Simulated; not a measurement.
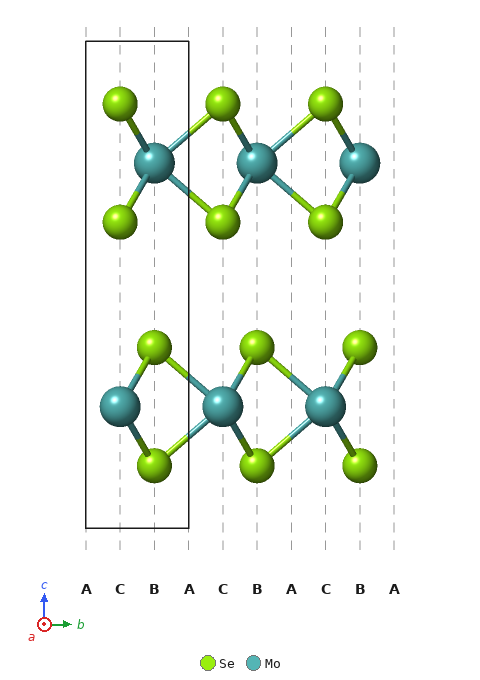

Projection along an edge of the hexagonal mesh, stacking direction c upwards. The dashed lines mark the three columns A (0, 0), B (1/3, 2/3) and C (2/3, 1/3). The sequence starts with the first layer at or above the cell's origin.

The compound is MoSe2, taken as the geometry relaxed with DFT, PAW plane waves, r2scan.

Read off the stacking sequence over one period.

Answer. Se(B) – Mo(C) – Se(B) – Se(C) – Mo(B) – Se(C) (six layers in 13.64 Å).

How are the Se layers alone stacked?

Answer. Se layers alone: BBCC, a sequence in which some neighbouring layers lie directly above each other.

Which positions between or in the Se layers do the other atoms fill?

Answer. Mo: two trigonal-prismatic sites, counted in one hexagonal cell. Two of the four gaps between Se layers are empty, 3.51 Å wide.

What short polytype symbol fits?

Answer. Polytype symbol 2H, the symbol of a layered MX2 polytype (number of slabs in the repeat and lattice).

Heights of the layers:

```json
{"layer": "1", "atoms (column)": "Se(B)", "height (Å)": "1.75", "to next (Å)": "1.65"}
{"layer": "2", "atoms (column)": "Mo(C)", "height (Å)": "3.41", "to next (Å)": "1.65"}
{"layer": "3", "atoms (column)": "Se(B)", "height (Å)": "5.06", "to next (Å)": "3.51"}
{"layer": "4", "atoms (column)": "Se(C)", "height (Å)": "8.57", "to next (Å)": "1.65"}
{"layer": "5", "atoms (column)": "Mo(B)", "height (Å)": "10.23", "to next (Å)": "1.65"}
{"layer": "6", "atoms (column)": "Se(C)", "height (Å)": "11.88", "to next (Å)": "3.51"}
```

Time and hardware: the run behind this (6 atoms in its input) took 72 s (wall time) on 2 threads of Intel Xeon Platinum 8488C (Sapphire Rapids). Command: `dft run input.yaml --threads 2 --pin off --max-ram 3584MiB --backend cpu --events-out ev --progress --plain --runs-dir out`. The host was shared with other jobs. The program was a development build.
